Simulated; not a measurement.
Consider Rh.

```cif
data_structure
_symmetry_space_group_name_H-M 'P 1'
_symmetry_Int_Tables_number 1
_cell_length_a 2.6756
_cell_length_b 2.6756
_cell_length_c 52.3651
_cell_angle_alpha 90.000
_cell_angle_beta 90.000
_cell_angle_gamma 120.000
_cell_volume 324.64
loop_
_atom_site_label
_atom_site_type_symbol
_atom_site_fract_x
_atom_site_fract_y
_atom_site_fract_z
_atom_site_occupancy
Rh1 Rh 0.33333 0.66667 0.85417 1
Rh2 Rh 0.66667 0.33333 0.52083 1
Rh3 Rh 0.00000 0.00000 0.18750 1
Rh4 Rh 0.33333 0.66667 0.68750 1
Rh5 Rh 0.66667 0.33333 0.35417 1
Rh6 Rh 0.00000 0.00000 0.02083 1
Rh7 Rh 0.33333 0.66667 0.56250 1
Rh8 Rh 0.00000 0.00000 0.89583 1
Rh9 Rh 0.66667 0.33333 0.22917 1
Rh10 Rh 0.33333 0.66667 0.39583 1
Rh11 Rh 0.00000 0.00000 0.72917 1
Rh12 Rh 0.66667 0.33333 0.06250 1
Rh13 Rh 0.33333 0.66667 0.93750 1
Rh14 Rh 0.66667 0.33333 0.60417 1
Rh15 Rh 0.00000 0.00000 0.27083 1
Rh16 Rh 0.33333 0.66667 0.77083 1
Rh17 Rh 0.66667 0.33333 0.43750 1
Rh18 Rh 0.00000 0.00000 0.10417 1
Rh19 Rh 0.66667 0.33333 0.97917 1
Rh20 Rh 0.33333 0.66667 0.31250 1
Rh21 Rh 0.00000 0.00000 0.64583 1
Rh22 Rh 0.66667 0.33333 0.81250 1
Rh23 Rh 0.33333 0.66667 0.14583 1
Rh24 Rh 0.00000 0.00000 0.47917 1
```

Space group R3m; a point of a scan over the structure, not its minimum; a cell that goes back to a database of computed crystals (as listed there, or changed since), not necessarily the ambient phase; computed without spin polarisation; PAW files of the earlier set (soft_1).

Method: DFT PBEsol, scalar-relativistic, plane waves, PAW.

What will maps of the valence pseudo-density and electron localisation function show?

Rh–Rh (2.68 Å): ρ is about 0.39 e/Å³ halfway; the ELF is about 0.25 at the midpoint; no shared electron pair shows on this line.

Does the calculation make it a metal, or give it a gap?

It is gapless in this calculation (a metal or semimetal).

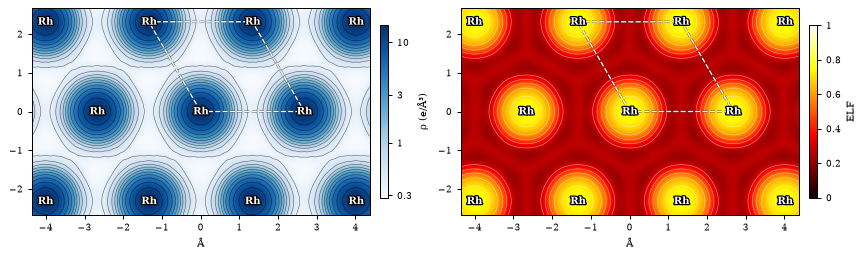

Computed valence pseudo-density and electron localisation function on the (001) plane of the conventional cell, in this order. 

The density is the valence pseudo-density of a PAW calculation; it isn't the true density close to the nuclei.

Cost: the PBEsol single point behind this (8 atoms in its input) needed 77 s of wall time on 4 threads of Arm Neoverse V1, with a peak memory of 1.4 GiB. Launch command: `dft run input.yaml --threads 4 --pin off --max-ram 8192MiB --backend cpu --events-out ev --progress --plain --runs-dir out`. The host was shared, so the time is rough. The program was a development build.
